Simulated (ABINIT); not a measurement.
# Phonon calculation, with input and output: TaN (part 2 of 2)

TaN (Fm-3m, 2 atoms in the cell); Kohn-Sham DFT of a periodic cell, LDA, PseudoDojo NC SR LDA v0.4.1 standard, no spin polarisation (ABINIT 10.8.3); cutoff 1142.88 eV, 6×6×6 k-mesh, fermi-dirac of 0.05 eV. The structure derives from a Materials Project entry.

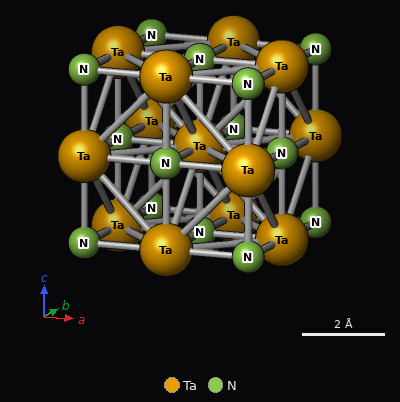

The structure (ball-and-stick view of the cell 4 times as large as that of the calculation, set on its symmetry axes, seen slightly off an axis). An atom can appear more than once, as a periodic image.

Output, continued
```
================================================================================
== DATASET  2 ==================================================================

--- !DatasetInfo
iteration_state: {dtset: 2, }
dimensions: {natom: 2, nkpt: 432, mband: 17, nsppol: 1, nspinor: 1, nspden: 1, mpw: 1810, }
cutoff_energies: {ecut:  42.0, pawecutdg:  -1.0, }
electrons: {nelect:   1.80000000E+01, charge:   0.00000000E+00, occopt:   3.00000000E+00, tsmear:   1.83746611E-03, }
meta: {optdriver: 1, rfphon: 1, }
...

 mkfilename : getwfk/=0, take file _WFK from output of DATASET   1.

 Exchange-correlation functional for the present dataset will be:
  LDA: Perdew-Wang 92 LSD fit to Ceperley-Alder data - ixc=7
  J.P.Perdew and Y.Wang, PRB 45, 13244 (1992)

 Real(R)+Recip(G) space primitive vectors, cartesian coordinates (Bohr,Bohr^-1):
 R(1)=  0.0000000  4.0987422  4.0987422  G(1)= -0.1219886  0.1219886  0.1219886
 R(2)=  4.0987422  0.0000000  4.0987422  G(2)=  0.1219886 -0.1219886  0.1219886
 R(3)=  4.0987422  4.0987422  0.0000000  G(3)=  0.1219886  0.1219886 -0.1219886
 Unit cell volume ucvol=  1.3771518E+02 bohr^3
 Angles (23,13,12)=  6.00000000E+01  6.00000000E+01  6.00000000E+01 degrees
 setup1 : take into account q-point for computing boxcut.

 getcut: wavevector=  0.0000  0.0000  0.0000  ngfft=  36  36  36
         ecut(hartree)=     42.000   => boxcut(ratio)=   2.12886
--------------------------------------------------------------------------------

 ==>  initialize data related to q vector <==

 The list of irreducible perturbations for this q vector is:
    1)    idir= 1    ipert=   1
    2)    idir= 1    ipert=   2

================================================================================

 The perturbation idir=   2  ipert=   1 is
 symmetric of a previously calculated perturbation.
 So, its SCF calculation is not needed.

 The perturbation idir=   3  ipert=   1 is
 symmetric of a previously calculated perturbation.
 So, its SCF calculation is not needed.

 The perturbation idir=   2  ipert=   2 is
 symmetric of a previously calculated perturbation.
 So, its SCF calculation is not needed.

 The perturbation idir=   3  ipert=   2 is
 symmetric of a previously calculated perturbation.
 So, its SCF calculation is not needed.

--------------------------------------------------------------------------------
 Perturbation wavevector (in red.coord.)   0.000000  0.000000  0.000000
 Perturbation : displacement of atom   1   along direction   1
 Found     4 symmetries that leave the perturbation invariant.
 symkpt : the number of k-points, thanks to the symmetries,
 is reduced to   126 .

--------------------------------------------------------------------------------

--------------------------------------------------------------------------------

 dfpt_looppert : total number of electrons, from k and k+q
  fully or partially occupied states are    1.800000E+01 and    1.800000E+01.
 Initialisation of the first-order wave-functions :
  ireadwf=   0

--- !BeginCycle
iteration_state: {dtset: 2, }
solver: {iscf: 7, nstep: 80, nline: 4, wfoptalg: 0, }
tolerances: {tolvrs: 1.00E-08, }
...

     iter   2DEtotal(Ha)        deltaE(Ha) residm    vres2
-ETOT  1   2.8139266682108     -1.422E+03 3.039E+00 4.856E+02
 ETOT  2   2.5171119764975     -2.968E-01 2.514E-02 1.780E+01
 ETOT  3   2.5096940149776     -7.418E-03 1.026E-04 1.277E-01
 ETOT  4   2.5096618385466     -3.218E-05 2.348E-06 1.155E-03
 ETOT  5   2.5096614931828     -3.454E-07 1.283E-07 1.629E-05
 ETOT  6   2.5096614891852     -3.998E-09 2.581E-09 7.121E-07
 ETOT  7   2.5096614892284      4.320E-11 2.258E-10 8.287E-07
 ETOT  8   2.5096614888950     -3.333E-10 4.789E-12 1.217E-10

 At SCF step    8       vres2   =  1.22E-10 < tolvrs=  1.00E-08 =>converged.
================================================================================

 ----iterations are completed or convergence reached----

 Mean square residual over all n,k,spin=   31.019E-15; max=  47.891E-13

 2DEtotal=    0.2509661489E+01 Ha. Also 2DEtotal=    0.682913681210E+02 eV
    (2DErelax=   -1.4218749580E+03 Ha. 2DEnonrelax=    1.4243846194E+03 Ha)
    (  non-var. 2DEtotal :    2.5096600867E+00 Ha)

--------------------------------------------------------------------------------
 Perturbation wavevector (in red.coord.)   0.000000  0.000000  0.000000
 Perturbation : displacement of atom   2   along direction   1
 Found     4 symmetries that leave the perturbation invariant.
 symkpt : the number of k-points, thanks to the symmetries,
 is reduced to   126 .

--------------------------------------------------------------------------------

--------------------------------------------------------------------------------

 dfpt_looppert : total number of electrons, from k and k+q
  fully or partially occupied states are    1.800000E+01 and    1.800000E+01.
 Initialisation of the first-order wave-functions :
  ireadwf=   0

--- !BeginCycle
iteration_state: {dtset: 2, }
solver: {iscf: 7, nstep: 80, nline: 4, wfoptalg: 0, }
tolerances: {tolvrs: 1.00E-08, }
...

     iter   2DEtotal(Ha)        deltaE(Ha) residm    vres2
-ETOT  1   3.7980949477396     -1.205E+03 2.890E+00 5.553E+03
 ETOT  2   2.5595175668322     -1.239E+00 2.829E-02 1.251E+02
 ETOT  3   2.5106854024034     -4.883E-02 6.649E-04 3.644E+00
 ETOT  4   2.5097568308201     -9.286E-04 2.190E-05 1.234E-02
 ETOT  5   2.5097531479196     -3.683E-06 4.702E-07 2.497E-04
 ETOT  6   2.5097530497025     -9.822E-08 3.750E-08 3.459E-07
 ETOT  7   2.5097530496436     -5.889E-11 6.359E-10 1.538E-08
 ETOT  8   2.5097530496475      3.865E-12 3.613E-11 2.767E-08
 ETOT  9   2.5097530496389     -8.640E-12 7.391E-13 3.029E-12

 At SCF step    9       vres2   =  3.03E-12 < tolvrs=  1.00E-08 =>converged.
================================================================================

 ----iterations are completed or convergence reached----

 Mean square residual over all n,k,spin=   15.538E-16; max=  73.913E-14

 2DEtotal=    0.2509753050E+01 Ha. Also 2DEtotal=    0.682938596157E+02 eV
    (2DErelax=   -1.2062120906E+03 Ha. 2DEnonrelax=    1.2087218437E+03 Ha)
    (  non-var. 2DEtotal :    2.5097530055E+00 Ha)

================================================================================

 ---- first-order wavefunction calculations are completed ----

 ==> Compute Derivative Database <==

  Dynamical matrix, in cartesian coordinates,
   if specified in the inputs, asr has been imposed
     j1       j2             matrix element
  dir pert dir pert     real part    imaginary part

   1    1   1    1         0.0746934408         0.0000000000
   1    1   1    2        -0.0746934408         0.0000000000

   2    1   2    1         0.0746934408         0.0000000000
   2    1   2    2        -0.0746934408         0.0000000000

   3    1   3    1         0.0746934408         0.0000000000
   3    1   3    2        -0.0746934408         0.0000000000

   1    2   1    1        -0.0746934313         0.0000000000
   1    2   1    2         0.0746934313         0.0000000000

   2    2   2    1        -0.0746934313         0.0000000000
   2    2   2    2         0.0746934313         0.0000000000

   3    2   3    1        -0.0746934313         0.0000000000
   3    2   3    2         0.0746934313         0.0000000000

  Phonon wavevector (reduced coordinates) :  0.00000  0.00000  0.00000
 Phonon energies in Hartree :
   0.000000E+00  0.000000E+00  0.000000E+00  1.775344E-03  1.775344E-03
   1.775344E-03
 Phonon frequencies in cm-1    :
   0.000000E+00  0.000000E+00  0.000000E+00  3.896431E+02  3.896431E+02
   3.896431E+02

== END DATASET(S) ==============================================================
================================================================================

 -outvars: echo values of variables after computation  --------
            acell      1.8897261259E+00  1.8897261259E+00  1.8897261259E+00 Bohr
           etotal1    -7.5613954059E+01
           etotal2     2.5097530496E+00
            fcart1    -0.0000000000E+00 -0.0000000000E+00 -0.0000000000E+00
                      -0.0000000000E+00 -0.0000000000E+00 -0.0000000000E+00
            fcart2     0.0000000000E+00  0.0000000000E+00  0.0000000000E+00
                       0.0000000000E+00  0.0000000000E+00  0.0000000000E+00
            rprim      0.0000000000E+00  2.1689609700E+00  2.1689609700E+00
                       2.1689609700E+00  0.0000000000E+00  2.1689609700E+00
                       2.1689609700E+00  2.1689609700E+00  0.0000000000E+00
           strten1     1.5530977426E-05  1.5530977426E-05  1.5530977426E-05
                       0.0000000000E+00  0.0000000000E+00  0.0000000000E+00
           strten2     0.0000000000E+00  0.0000000000E+00  0.0000000000E+00
                       0.0000000000E+00  0.0000000000E+00  0.0000000000E+00
           xangst      2.1689609700E+00  2.1689609700E+00  2.1689609700E+00
                       0.0000000000E+00  0.0000000000E+00  0.0000000000E+00
             xred      5.0000000000E-01  5.0000000000E-01  5.0000000000E-01
                       0.0000000000E+00  0.0000000000E+00  0.0000000000E+00
 Calculation completed.
```

File anaddb.abo
```
.Version 10.8.3 of ANADDB
================================================================================

 -outvars_anaddb: echo values of input variables ----------------------

 Miscellaneous information :
       eivec         1
         asr         2
      chneut         0
 First list of wavevector (reduced coord.) :
       nph1l         1
       qph1l
                     0.00000000E+00  0.00000000E+00  0.00000000E+00    1.000E+00

================================================================================

 read the DDB information and perform some checks

  ==== Info on the Cryst% object ====
 Real(R)+Recip(G) space primitive vectors, cartesian coordinates (Bohr,Bohr^-1):
 R(1)=  0.0000000  4.0987422  4.0987422  G(1)= -0.1219886  0.1219886  0.1219886
 R(2)=  4.0987422  0.0000000  4.0987422  G(2)=  0.1219886 -0.1219886  0.1219886
 R(3)=  4.0987422  4.0987422  0.0000000  G(3)=  0.1219886  0.1219886 -0.1219886
 Unit cell volume ucvol=  1.3771518E+02 bohr^3
 Angles (23,13,12)=  6.00000000E+01  6.00000000E+01  6.00000000E+01 degrees
 Time-reversal symmetry is present
 Reduced atomic positions [iatom, xred, symbol]:
    1)    0.5000000  0.5000000  0.5000000  Ta
    2)    0.0000000  0.0000000  0.0000000   N

 DDB file with 3 blocks has been read.

================================================================================

 Treat the first list of vectors

  Phonon wavevector (reduced coordinates) :  0.00000  0.00000  0.00000
 Phonon energies in Hartree :
   0.000000E+00  0.000000E+00  0.000000E+00  1.775344E-03  1.775344E-03
   1.775344E-03
 Phonon frequencies in cm-1    :
   0.000000E+00  0.000000E+00  0.000000E+00  3.896431E+02  3.896431E+02
   3.896431E+02

 Eigendisplacements
 (will be given, for each mode : in cartesian coordinates
   for each atom the real part of the displacement vector,
   then the imaginary part of the displacement vector - absolute values smaller than 1.0d-7 are set to zero)
  Mode number    1   Energy    0.000000E+00
 Attention : low frequency mode.
   (Could be unstable or acoustic mode)
   1  0.00000000E+00  0.00000000E+00 -1.67746381E-03
      0.00000000E+00  0.00000000E+00  0.00000000E+00
   2  0.00000000E+00  0.00000000E+00 -1.67746391E-03
      0.00000000E+00  0.00000000E+00  0.00000000E+00
  Mode number    2   Energy    0.000000E+00
 Attention : low frequency mode.
   (Could be unstable or acoustic mode)
   1  0.00000000E+00 -1.67746381E-03  0.00000000E+00
      0.00000000E+00  0.00000000E+00  0.00000000E+00
   2  0.00000000E+00 -1.67746391E-03  0.00000000E+00
      0.00000000E+00  0.00000000E+00  0.00000000E+00
  Mode number    3   Energy    0.000000E+00
 Attention : low frequency mode.
   (Could be unstable or acoustic mode)
   1  1.67746381E-03  0.00000000E+00  0.00000000E+00
      0.00000000E+00  0.00000000E+00  0.00000000E+00
   2  1.67746392E-03  0.00000000E+00  0.00000000E+00
      0.00000000E+00  0.00000000E+00  0.00000000E+00
  Mode number    4   Energy    1.775344E-03
   1  0.00000000E+00  1.92129702E-07  4.66707633E-04
      0.00000000E+00  0.00000000E+00  0.00000000E+00
   2 -9.69155246E-07 -2.48205249E-06 -6.02922313E-03
      0.00000000E+00  0.00000000E+00  0.00000000E+00
  Mode number    5   Energy    1.775344E-03
   1  0.00000000E+00  4.66707638E-04 -1.92134209E-07
      0.00000000E+00  0.00000000E+00  0.00000000E+00
   2 -3.62039324E-07 -6.02922320E-03  2.48211071E-06
      0.00000000E+00  0.00000000E+00  0.00000000E+00
  Mode number    6   Energy    1.775344E-03
   1  4.66707672E-04  0.00000000E+00  0.00000000E+00
      0.00000000E+00  0.00000000E+00  0.00000000E+00
   2 -6.02922363E-03  3.62438271E-07  9.69006121E-07
      0.00000000E+00  0.00000000E+00  0.00000000E+00

 Analysis of degeneracies and characters (maximum tolerance=1.00E-06 a.u.)
 For each vibration mode, or group of modes if degenerate,
 the characters are given for each symmetry operation (see the list in the log file).
 Symmetry characters of vibration mode #   1
       degenerate with vibration modes #   2 to    3
  3.0 -3.0 -1.0  1.0 -1.0  1.0 -1.0  1.0  1.0 -1.0 -1.0  1.0  1.0 -1.0 -1.0  1.0
 -0.0  0.0 -0.0  0.0  0.0 -0.0  0.0 -0.0  1.0 -1.0 -1.0  1.0 -1.0  1.0  1.0 -1.0
 -0.0  0.0  0.0 -0.0  0.0 -0.0 -0.0  0.0  1.0 -1.0  1.0 -1.0 -1.0  1.0 -1.0  1.0
 Symmetry characters of vibration mode #   4
       degenerate with vibration modes #   5 to    6
  3.0 -3.0 -1.0  1.0 -1.0  1.0 -1.0  1.0  1.0 -1.0 -1.0  1.0  1.0 -1.0 -1.0  1.0
 -0.0  0.0  0.0 -0.0 -0.0  0.0  0.0 -0.0  1.0 -1.0 -1.0  1.0 -1.0  1.0  1.0 -1.0
 -0.0  0.0 -0.0  0.0  0.0 -0.0  0.0 -0.0  1.0 -1.0  1.0 -1.0 -1.0  1.0 -1.0  1.0

================================================================================

 anaddb : the run completed successfully.
```

The run was set up as follows.

The input
```
ndtset 2

pp_dirpath "./"
pseudos "Ta.upf, N.upf"

acell 3*1.0 Angstrom
rprim
     0.0000000000     2.1689609700     2.1689609700
     2.1689609700     0.0000000000     2.1689609700
     2.1689609700     2.1689609700     0.0000000000
ntypat 2
znucl 73 7
natom 2
typat 1 2
chkprim 0
chksymtnons 0
tolsym 1.0e-6
xred
            1/2            1/2            1/2
            0.0            0.0            0.0

ecut 42.0
ecutsm 0.5

ngkpt 6 6 6
nshiftk 4
shiftk
     0.5000000000     0.5000000000     0.5000000000
     0.5000000000     0.0000000000     0.0000000000
     0.0000000000     0.5000000000     0.0000000000
     0.0000000000     0.0000000000     0.5000000000

ixc 7

nband 17
occopt 3
tsmear 0.05 eV

nstep 80

prteig 0
prtebands 0
prtwf 0
prtden 0
prtpot 0

kptopt1 1
tolvrs1 1.0e-15
prtwf1 1
tolwfr1 1.0e-14
nbdbuf1 4
nline1 6

rfphon2 1
rfatpol2 1 2
rfdir2 1 1 1
getwfk2 1
kptopt2 2
nqpt2 1
qpt2 0.0 0.0 0.0
tolvrs2 1.0e-8
```

File mrgddb.in
```
merged_DDB
TaN
2
runo_DS1_DDB
runo_DS2_DDB
```

File anaddb.abi
```
ddb_filepath "merged_DDB"
output_file "anaddb.abo"
outdata_prefix "ana"
asr 2
chneut 0
dipdip 0
dieflag 0
enunit 0
eivec 1
nph1l 1
qph1l 0.0 0.0 0.0 1.0
```

Run as:
```bash
abinit run.abi > log 2>&1
mrgddb < mrgddb.in > mrgddb.log 2>&1
anaddb anaddb.abi > anaddb.log 2>&1
```

Key numbers

| quantity | value |
| --- | --- |
| outcome | converged |
| space group (tolerance 0.01 Å) | Fm-3m (225) |
| electrons treated | 18 |
| free energy | −2057.5605 eV |
| Fermi energy | 16.666 eV |
| pressure | −0.46 GPa |
| largest force (length of the vector) | under 0.001 eV/Å |
| hardware | 1 thread of Arm Neoverse V2, 24 GiB of memory available, shared host |

Notes

Points of doubt noted for this run: k mesh coarse for metal response. Spin–orbit coupling is left out, which matters for Ta.
